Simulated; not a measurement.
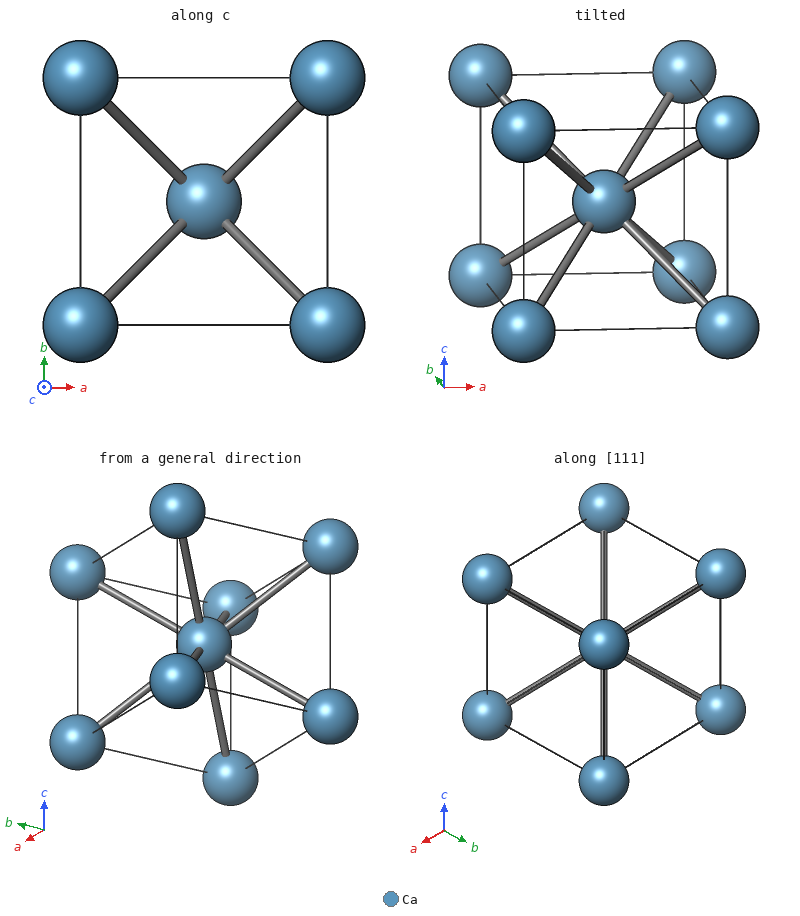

Drawn in the ball-and-stick manner and seen along the c axis, slightly off an axis, from a general direction and along [111]. One drawn cell (a repeat of the simulation cell) is framed, with atoms on its boundary repeated.

The lattice constants are a = 4.411 Å, b = 4.410 Å, c = 4.393 Å, α = 90.00°, β = 92.29°, γ = 90.00°.

The bonds drawn are Ca–Ca up to 4.22 Å (cut-off distances).

**How many atoms count towards one cell?**

2 (calcium), counting shared atoms by their share.

**What lies around Ca?**

Each Ca has eight Ca in a cubic arrangement at about 3.8 to 3.9 Å.

**Is the bonded network molecular, chain-like, layered or three-dimensional?**

The bonds build a three-dimensional framework.

**What structure would it have without the distortion?**

Strictly the space group is C2/m (No. 12, within 0.01 Å). It is a distorted form of a body-centred cubic structure, space group Im-3m (No. 229) within 0.25 Å: body-centred cubic (W type).

The structure was taken from a structure listed in the Materials Project. The cell was then strained or its atoms displaced on purpose. The program was used for an electronic-structure calculation on it.

The PBE single point behind this needed 8.3 s (wall time) on one thread (processor not recorded). The program was a development build.
